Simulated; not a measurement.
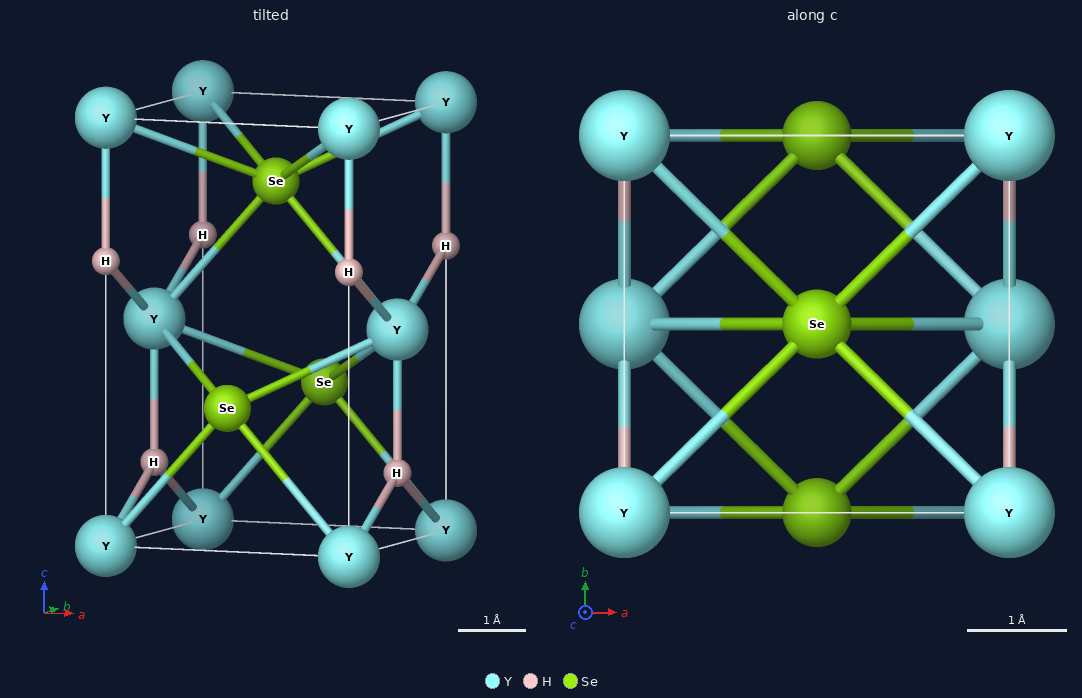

Ball-and-stick drawing of the structure, looking slightly off an axis and along the c axis. Thin lines show the conventional unit cell, with boundary atoms drawn in all their periodic places.

YHSe, space group Amm2 (No. 38), a = 3.919 Å, b = 3.839 Å, c = 6.432 Å, α = 90.00°, β = 90.00°, γ = 90.00°. Provenance: a structure listed in the Materials Project. The cell was then strained or its atoms displaced on purpose. A calculation with the program used it as input.

This one geometry was computed with an electronic-structure code (DFT, plane waves, PAW) at three levels of theory: r2SCAN, HSE06 and PBE. It was relaxed with r2SCAN and then strained.

### How does the band gap change with the level of theory?

PBE: a gap of 1.74 eV, indirect; r2SCAN: a gap of 2.23 eV, direct; HSE06: a gap of 2.49 eV, indirect.

### Collect the results in a table.

| level | cutoff (eV) | k-mesh of the run's cell | gap (eV) | pressure (GPa) |
| --- | --- | --- | --- | --- |
| r2SCAN | 500 | 12×12×6 | 2.23 | 3.2 |
| HSE06 | 420 | 6×6×4 | 2.49 | 2.2 |
| PBE | 420 | 12×12×6 | 1.74 | 3.2 |

Gaps are taken on the k-mesh, the band path or extra points of each run.

Wall times with 3 atoms in the input: PBE single point, 2.2 s; r2SCAN single point, 4.7 s; HSE06 single point, 25 s. They ran on 4 threads of Intel Xeon 6975P-C (Granite Rapids). The times give a sense of scale, and aren't a controlled comparison. The hosts were shared with other jobs. The program was a development build.
